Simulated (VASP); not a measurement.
## Geometry relaxation, with input and output: Ge (part 6 of 6)

Continued. System: Ge (4 atoms in the cell). Method: Kohn-Sham DFT of a periodic cell, BLYP with D3, VASP PAW PBE potentials, recommended, no spin polarisation (VASP 6.6.1); cutoff 600 eV, 5×5×5 k-mesh, fermi-dirac of 0.05 eV. The structure derives from a Materials Project entry. The run did not end well. It belongs to a series of runs on one base structure; here: dispersion = D3.

Geometry of the input (Å; fractional positions):
```
0.0000  2.8857  5.1157
2.6305  0.0000  5.1157
2.6305  2.8857  0.0000
Ge 0.7265  0.2735  0.7265
Ge 0.2735  0.7265  0.2735
Ge 0.2181  0.2181  0.7819
Ge 0.7819  0.7819  0.2181
```

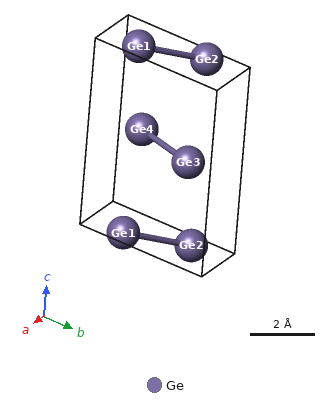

Figure 1. The geometry at step 21 of the log (ball-and-stick view of the reduced cell, seen slightly off an axis; atoms are numbered from 1 in the order of the input).

**Trajectory as extended XYZ, continued**
```
4
Lattice="0.0000 2.9523 5.2380 2.7260 0.0000 5.2380 2.7260 2.9523 0.0000" Properties=species:S:1:pos:R:3:forces:R:3 step=2 energy=-14.98536
Ge    2.7260    4.2884    5.2380    0.0000  -0.0215   0.0000
Ge    2.7260    1.6163    5.2380    0.0000   0.0215   0.0000
Ge    2.7260    2.9523    2.2776    0.0000   0.0000  -0.1180
Ge    2.7260    2.9523    8.1985    0.0000   0.0000   0.1180
4
Lattice="0.0000 2.9803 5.2894 2.7661 0.0000 5.2894 2.7661 2.9803 0.0000" Properties=species:S:1:pos:R:3:forces:R:3 step=3 energy=-15.01444
Ge    2.7661    4.3284    5.2894    0.0000  -0.1444   0.0000
Ge    2.7661    1.6322    5.2894    0.0000   0.1444   0.0000
Ge    2.7661    2.9803    2.2967    0.0000   0.0000  -0.1778
Ge    2.7661    2.9803    8.2821    0.0000   0.0000   0.1778
4
Lattice="0.0000 3.0362 5.3922 2.8464 0.0000 5.3922 2.8464 3.0362 0.0000" Properties=species:S:1:pos:R:3:forces:R:3 step=4 energy=-15.04869
Ge    2.8464    4.4086    5.3922    0.0000  -0.0318   0.0000
Ge    2.8464    1.6639    5.3922    0.0000   0.0318   0.0000
Ge    2.8464    3.0362    2.3350    0.0000   0.0000   0.2245
Ge    2.8464    3.0362    8.4495    0.0000   0.0000  -0.2245
4
Lattice="0.0000 3.0427 5.4041 2.8556 0.0000 5.4041 2.8556 3.0427 0.0000" Properties=species:S:1:pos:R:3:forces:R:3 step=5 energy=-15.04948
Ge    2.8556    4.4178    5.4041    0.0000  -0.0324   0.0000
Ge    2.8556    1.6676    5.4041    0.0000   0.0324   0.0000
Ge    2.8556    3.0427    2.3394    0.0000   0.0000   0.2178
Ge    2.8556    3.0427    8.4688    0.0000   0.0000  -0.2178
4
Lattice="0.0000 3.0458 5.4098 2.8601 0.0000 5.4098 2.8601 3.0458 0.0000" Properties=species:S:1:pos:R:3:forces:R:3 step=6 energy=-15.04928
Ge    2.8601    4.4223    5.4098    0.0000  -0.0350   0.0000
Ge    2.8601    1.6693    5.4098    0.0000   0.0350   0.0000
Ge    2.8601    3.0458    2.3415    0.0000   0.0000   0.2035
Ge    2.8601    3.0458    8.4781    0.0000   0.0000  -0.2035
4
Lattice="0.0000 3.0562 5.4261 2.8601 0.0000 5.4261 2.8601 3.0562 0.0000" Properties=species:S:1:pos:R:3:forces:R:3 step=7 energy=-15.05264
Ge    2.8601    4.4348    5.4261    0.0000  -0.0386   0.0000
Ge    2.8601    1.6775    5.4261    0.0000   0.0386   0.0000
Ge    2.8601    3.0562    2.3616    0.0000   0.0000   0.1403
Ge    2.8601    3.0562    8.4905    0.0000   0.0000  -0.1403
4
Lattice="0.0000 3.0587 5.4300 2.8601 0.0000 5.4300 2.8601 3.0587 0.0000" Properties=species:S:1:pos:R:3:forces:R:3 step=8 energy=-15.05272
Ge    2.8601    4.4378    5.4300    0.0000  -0.0407   0.0000
Ge    2.8601    1.6795    5.4300    0.0000   0.0407   0.0000
Ge    2.8601    3.0587    2.3665    0.0000   0.0000   0.1234
Ge    2.8601    3.0587    8.4935    0.0000   0.0000  -0.1234
4
Lattice="0.0000 3.0582 5.4276 2.8565 0.0000 5.4276 2.8565 3.0582 0.0000" Properties=species:S:1:pos:R:3:forces:R:3 step=9 energy=-15.05506
Ge    2.8565    4.4361    5.4276    0.0000  -0.0341   0.0000
Ge    2.8565    1.6803    5.4276    0.0000   0.0341   0.0000
Ge    2.8565    3.0582    2.3702    0.0000   0.0000   0.1280
Ge    2.8565    3.0582    8.4850    0.0000   0.0000  -0.1280
4
Lattice="0.0000 3.0569 5.4203 2.8457 0.0000 5.4203 2.8457 3.0569 0.0000" Properties=species:S:1:pos:R:3:forces:R:3 step=10 energy=-15.06164
Ge    2.8457    4.4310    5.4203    0.0000  -0.0156   0.0000
Ge    2.8457    1.6827    5.4203    0.0000   0.0156   0.0000
Ge    2.8457    3.0569    2.3812    0.0000   0.0000   0.1396
Ge    2.8457    3.0569    8.4594    0.0000   0.0000  -0.1396
4
Lattice="0.0000 3.0542 5.4057 2.8243 0.0000 5.4057 2.8243 3.0542 0.0000" Properties=species:S:1:pos:R:3:forces:R:3 step=11 energy=-15.07150
Ge    2.8243    4.4209    5.4057    0.0000   0.0089   0.0000
Ge    2.8243    1.6875    5.4057    0.0000  -0.0089   0.0000
Ge    2.8243    3.0542    2.4030    0.0000   0.0000   0.1567
Ge    2.8243    3.0542    8.4083    0.0000   0.0000  -0.1567
4
Lattice="0.0000 3.0488 5.3764 2.7813 0.0000 5.3764 2.7813 3.0488 0.0000" Properties=species:S:1:pos:R:3:forces:R:3 step=12 energy=-15.07015
Ge    2.7813    4.4006    5.3764    0.0000  -0.0268   0.0000
Ge    2.7813    1.6971    5.3764    0.0000   0.0268   0.0000
Ge    2.7813    3.0488    2.4465    0.0000   0.0000   0.1095
Ge    2.7813    3.0488    8.3064    0.0000   0.0000  -0.1095
4
Lattice="0.0000 3.0519 5.3931 2.8058 0.0000 5.3931 2.8058 3.0519 0.0000" Properties=species:S:1:pos:R:3:forces:R:3 step=13 energy=-15.07506
Ge    2.8058    4.4122    5.3931    0.0000   0.0047   0.0000
Ge    2.8058    1.6916    5.3931    0.0000  -0.0047   0.0000
Ge    2.8058    3.0519    2.4216    0.0000   0.0000   0.1609
Ge    2.8058    3.0519    8.3646    0.0000   0.0000  -0.1609
4
Lattice="0.0000 3.0532 5.3875 2.8062 0.0000 5.3875 2.8062 3.0532 0.0000" Properties=species:S:1:pos:R:3:forces:R:3 step=14 energy=-15.07886
Ge    2.8062    4.4119    5.3875    0.0000   0.0095   0.0000
Ge    2.8062    1.6944    5.3875    0.0000  -0.0095   0.0000
Ge    2.8062    3.0532    2.4304    0.0000   0.0000   0.1541
Ge    2.8062    3.0532    8.3447    0.0000   0.0000  -0.1541
4
Lattice="-0.0000 3.0569 5.3708 2.8075 0.0000 5.3708 2.8075 3.0569 0.0000" Properties=species:S:1:pos:R:3:forces:R:3 step=15 energy=-15.08902
Ge    2.8075    4.4111    5.3708    0.0000   0.0262   0.0000
Ge    2.8075    1.7027    5.3708    0.0000  -0.0262   0.0000
Ge    2.8075    3.0569    2.4566    0.0000   0.0000   0.1199
Ge    2.8075    3.0569    8.2851    0.0000   0.0000  -0.1199
4
Lattice="-0.0000 3.0645 5.3375 2.8101 0.0000 5.3375 2.8101 3.0645 0.0000" Properties=species:S:1:pos:R:3:forces:R:3 step=16 energy=-15.10197
Ge    2.8101    4.4095    5.3375    0.0000   0.0796   0.0000
Ge    2.8101    1.7194    5.3375    0.0000  -0.0796   0.0000
Ge    2.8101    3.0645    2.5085    0.0000   0.0000   0.0621
Ge    2.8101    3.0645    8.1664    0.0000   0.0000  -0.0621
4
Lattice="-0.0000 3.0782 5.3309 2.8380 0.0000 5.3309 2.8380 3.0782 0.0000" Properties=species:S:1:pos:R:3:forces:R:3 step=17 energy=-15.11445
Ge    2.8380    4.4268    5.3309    0.0000   0.0950   0.0000
Ge    2.8380    1.7295    5.3309    0.0000  -0.0950   0.0000
Ge    2.8380    3.0782    2.5299    0.0000   0.0000   0.0746
Ge    2.8380    3.0782    8.1319    0.0000   0.0000  -0.0746
4
Lattice="-0.0000 3.0812 5.3295 2.8441 0.0000 5.3295 2.8441 3.0812 0.0000" Properties=species:S:1:pos:R:3:forces:R:3 step=18 energy=-15.11485
Ge    2.8441    4.4306    5.3295    0.0000   0.0941   0.0000
Ge    2.8441    1.7317    5.3295    0.0000  -0.0941   0.0000
Ge    2.8441    3.0812    2.5346    0.0000   0.0000   0.0760
Ge    2.8441    3.0812    8.1243    0.0000   0.0000  -0.0760
4
Lattice="-0.0000 3.0830 5.2932 2.8641 0.0000 5.2932 2.8641 3.0830 0.0000" Properties=species:S:1:pos:R:3:forces:R:3 step=19 energy=-15.12364
Ge    2.8641    4.4330    5.2932    0.0000   0.1312   0.0000
Ge    2.8641    1.7331    5.2932    0.0000  -0.1312   0.0000
Ge    2.8641    3.0830    2.5377    0.0000   0.0000   0.0683
Ge    2.8641    3.0830    8.0488    0.0000   0.0000  -0.0683
4
Lattice="-0.0000 3.0849 5.2558 2.8848 0.0000 5.2558 2.8848 3.0849 0.0000" Properties=species:S:1:pos:R:3:forces:R:3 step=20 energy=-15.12735
Ge    2.8847    4.4354    5.2558    0.0000   0.1819   0.0000
Ge    2.8847    1.7345    5.2558    0.0000  -0.1819   0.0000
Ge    2.8847    3.0849    2.5407    0.0000   0.0000   0.0430
Ge    2.8847    3.0849    7.9708    0.0000   0.0000  -0.0430
4
Lattice="-0.0000 3.0814 5.2414 2.8734 0.0000 5.2414 2.8734 3.0814 0.0000" Properties=species:S:1:pos:R:3:forces:R:3 step=21 energy=-15.12986
Ge    2.8734    4.4339    5.2414    0.0000   0.1962   0.0000
Ge    2.8734    1.7290    5.2414    0.0000  -0.1962   0.0000
Ge    2.8734    3.0814    2.5339    0.0000   0.0000   0.0186
Ge    2.8734    3.0814    7.9489    0.0000   0.0000  -0.0186
4
Lattice="-0.0000 3.0820 5.2437 2.8753 0.0000 5.2437 2.8753 3.0820 0.0000" Properties=species:S:1:pos:R:3:forces:R:3 step=22 energy=-15.12998
Ge    2.8753    4.4341    5.2437    0.0000   0.1948   0.0000
Ge    2.8753    1.7299    5.2437    0.0000  -0.1948   0.0000
Ge    2.8753    3.0820    2.5350    0.0000   0.0000   0.0231
Ge    2.8753    3.0820    7.9525    0.0000   0.0000  -0.0231
4
Lattice="-0.0000 3.0872 5.2431 2.8711 0.0000 5.2431 2.8711 3.0872 0.0000" Properties=species:S:1:pos:R:3:forces:R:3 step=23 energy=-15.13243
Ge    2.8711    4.4469    5.2431    0.0000   0.1674   0.0000
Ge    2.8711    1.7275    5.2431    0.0000  -0.1674   0.0000
Ge    2.8711    3.0872    2.5352    0.0000   0.0000   0.0268
Ge    2.8711    3.0872    7.9511    0.0000   0.0000  -0.0268
4
Lattice="-0.0000 3.1028 5.2412 2.8584 0.0000 5.2412 2.8584 3.1028 0.0000" Properties=species:S:1:pos:R:3:forces:R:3 step=24 energy=-15.13637
Ge    2.8584    4.4854    5.2412    0.0000   0.0912   0.0000
Ge    2.8584    1.7201    5.2412    0.0000  -0.0912   0.0000
Ge    2.8584    3.1028    2.5357    0.0000   0.0000   0.0386
Ge    2.8584    3.1028    7.9468    0.0000   0.0000  -0.0386
4
Lattice="-0.0000 3.1071 5.2407 2.8549 0.0000 5.2407 2.8549 3.1071 0.0000" Properties=species:S:1:pos:R:3:forces:R:3 step=25 energy=-15.13657
Ge    2.8549    4.4961    5.2407    0.0000   0.0710   0.0000
Ge    2.8549    1.7181    5.2407    0.0000  -0.0710   0.0000
Ge    2.8549    3.1071    2.5358    0.0000   0.0000   0.0418
Ge    2.8549    3.1071    7.9456    0.0000   0.0000  -0.0418
4
Lattice="-0.0000 3.1090 5.2217 2.8577 0.0000 5.2217 2.8577 3.1090 0.0000" Properties=species:S:1:pos:R:3:forces:R:3 step=26 energy=-15.13935
Ge    2.8577    4.5081    5.2217    0.0000   0.0709   0.0000
Ge    2.8577    1.7099    5.2217    0.0000  -0.0709   0.0000
Ge    2.8577    3.1090    2.5286    0.0000   0.0000   0.0364
Ge    2.8577    3.1090    7.9149    0.0000   0.0000  -0.0364
4
Lattice="-0.0000 3.1125 5.1879 2.8626 0.0000 5.1879 2.8626 3.1125 0.0000" Properties=species:S:1:pos:R:3:forces:R:3 step=27 energy=-15.14192
Ge    2.8626    4.5296    5.1879    0.0000   0.0755   0.0000
Ge    2.8626    1.6953    5.1879    0.0000  -0.0755   0.0000
Ge    2.8626    3.1125    2.5157    0.0000   0.0000   0.0278
Ge    2.8626    3.1125    7.8600    0.0000   0.0000  -0.0278
4
Lattice="-0.0000 3.1141 5.1842 2.8650 0.0000 5.1842 2.8650 3.1141 0.0000" Properties=species:S:1:pos:R:3:forces:R:3 step=28 energy=-15.14298
Ge    2.8650    4.5348    5.1842    0.0000   0.0690   0.0000
Ge    2.8650    1.6933    5.1842    0.0000  -0.0690   0.0000
Ge    2.8650    3.1141    2.5146    0.0000   0.0000   0.0300
Ge    2.8650    3.1141    7.8539    0.0000   0.0000  -0.0300
4
Lattice="-0.0000 3.1189 5.1733 2.8721 0.0000 5.1733 2.8721 3.1189 0.0000" Properties=species:S:1:pos:R:3:forces:R:3 step=29 energy=-15.14544
Ge    2.8721    4.5505    5.1733    0.0000   0.0506   0.0000
Ge    2.8721    1.6874    5.1733    0.0000  -0.0506   0.0000
Ge    2.8721    3.1189    2.5112    0.0000   0.0000   0.0363
Ge    2.8721    3.1189    7.8354    0.0000   0.0000  -0.0363
4
Lattice="-0.0000 3.1286 5.1515 2.8863 0.0000 5.1515 2.8863 3.1286 0.0000" Properties=species:S:1:pos:R:3:forces:R:3 step=30 energy=-15.14733
Ge    2.8863    4.5818    5.1515    0.0000   0.0164   0.0000
Ge    2.8863    1.6753    5.1515    0.0000  -0.0164   0.0000
Ge    2.8863    3.1286    2.5045    0.0000   0.0000   0.0448
Ge    2.8863    3.1286    7.7986    0.0000   0.0000  -0.0448
4
Lattice="-0.0000 3.1294 5.1421 2.8893 0.0000 5.1421 2.8893 3.1294 0.0000" Properties=species:S:1:pos:R:3:forces:R:3 step=31 energy=-15.14785
Ge    2.8893    4.5882    5.1421    0.0000   0.0174   0.0000
Ge    2.8893    1.6706    5.1421    0.0000  -0.0174   0.0000
Ge    2.8893    3.1294    2.5013    0.0000   0.0000   0.0432
Ge    2.8893    3.1294    7.7828    0.0000   0.0000  -0.0432
4
Lattice="-0.0000 3.1304 5.1306 2.8931 0.0000 5.1306 2.8931 3.1304 0.0000" Properties=species:S:1:pos:R:3:forces:R:3 step=32 energy=-15.14826
Ge    2.8931    4.5960    5.1306    0.0000   0.0182   0.0000
Ge    2.8931    1.6648    5.1306    0.0000  -0.0182   0.0000
Ge    2.8931    3.1304    2.4975    0.0000   0.0000   0.0412
Ge    2.8931    3.1304    7.7637    0.0000   0.0000  -0.0412
4
Lattice="-0.0000 3.1324 5.1077 2.9005 0.0000 5.1077 2.9005 3.1324 0.0000" Properties=species:S:1:pos:R:3:forces:R:3 step=33 energy=-15.14802
Ge    2.9005    4.6115    5.1077    0.0000   0.0177   0.0000
Ge    2.9005    1.6533    5.1077    0.0000  -0.0177   0.0000
Ge    2.9005    3.1324    2.4898    0.0000   0.0000   0.0379
Ge    2.9005    3.1324    7.7255    0.0000   0.0000  -0.0379
4
Lattice="-0.0000 3.1310 5.1237 2.8953 0.0000 5.1237 2.8953 3.1310 0.0000" Properties=species:S:1:pos:R:3:forces:R:3 step=34 energy=-15.14834
Ge    2.8953    4.6007    5.1237    0.0000   0.0185   0.0000
Ge    2.8953    1.6614    5.1237    0.0000  -0.0185   0.0000
Ge    2.8953    3.1310    2.4951    0.0000   0.0000   0.0402
Ge    2.8953    3.1310    7.7522    0.0000   0.0000  -0.0402
4
Lattice="-0.0000 3.1312 5.1218 2.8959 0.0000 5.1218 2.8959 3.1312 0.0000" Properties=species:S:1:pos:R:3:forces:R:3 step=35 energy=-15.14834
Ge    2.8959    4.6020    5.1218    0.0000   0.0183   0.0000
Ge    2.8959    1.6604    5.1218    0.0000  -0.0183   0.0000
Ge    2.8959    3.1312    2.4945    0.0000   0.0000   0.0398
Ge    2.8959    3.1312    7.7491    0.0000   0.0000  -0.0398
4
Lattice="-0.0000 3.1307 5.1223 2.8938 0.0000 5.1223 2.8938 3.1307 0.0000" Properties=species:S:1:pos:R:3:forces:R:3 step=36 energy=-15.14850
Ge    2.8938    4.6011    5.1223    0.0000   0.0213   0.0000
Ge    2.8938    1.6602    5.1223    0.0000  -0.0213   0.0000
Ge    2.8938    3.1307    2.4951    0.0000   0.0000   0.0380
Ge    2.8938    3.1307    7.7495    0.0000   0.0000  -0.0380
4
Lattice="-0.0000 3.1299 5.1229 2.8911 0.0000 5.1229 2.8911 3.1299 0.0000" Properties=species:S:1:pos:R:3:forces:R:3 step=37 energy=-15.14856
Ge    2.8911    4.5999    5.1229    0.0000   0.0250   0.0000
Ge    2.8911    1.6600    5.1229    0.0000  -0.0250   0.0000
Ge    2.8911    3.1299    2.4958    0.0000   0.0000   0.0357
Ge    2.8911    3.1299    7.7501    0.0000   0.0000  -0.0357
4
Lattice="-0.0000 3.1303 5.1247 2.8900 0.0000 5.1247 2.8900 3.1303 0.0000" Properties=species:S:1:pos:R:3:forces:R:3 step=38 energy=-15.14868
Ge    2.8900    4.6005    5.1247    0.0000   0.0229   0.0000
Ge    2.8900    1.6601    5.1247    0.0000  -0.0229   0.0000
Ge    2.8900    3.1303    2.4970    0.0000   0.0000   0.0356
Ge    2.8900    3.1303    7.7524    0.0000   0.0000  -0.0356
4
Lattice="-0.0000 3.1309 5.1283 2.8877 0.0000 5.1283 2.8877 3.1309 0.0000" Properties=species:S:1:pos:R:3:forces:R:3 step=39 energy=-15.14880
Ge    2.8877    4.6015    5.1283    0.0000   0.0191   0.0000
Ge    2.8877    1.6603    5.1283    0.0000  -0.0191   0.0000
Ge    2.8877    3.1309    2.4994    0.0000   0.0000   0.0355
Ge    2.8877    3.1309    7.7572    0.0000   0.0000  -0.0355
```

**Outcome**

- outcome: not converged
- space group (tolerance 0.01 Å): Fmmm (69)
- electrons treated: 56
- free energy: −15.1488 eV
- dispersion energy: −1.4199 eV
- Fermi energy: 4.982 eV
- gap on the k-point mesh: none (metallic)
- pressure: 0.19 GPa
- final volume: 92.73 Å³
- largest force (length of the vector) at the end: 0.035 eV/Å
- final cell: a = 6.009 Å, b = 5.885 Å, c = 4.259 Å, α = 70.57°, β = 67.48°, γ = 41.95°
- wall time: 31 min
- peak memory: 0.3 GiB

**Diagnosis**

The run did not converge. Its last values aren't those of a finished run.

Hardware used: one MPI rank of Intel Xeon 6975P-C (Granite Rapids). The host was shared with other jobs.
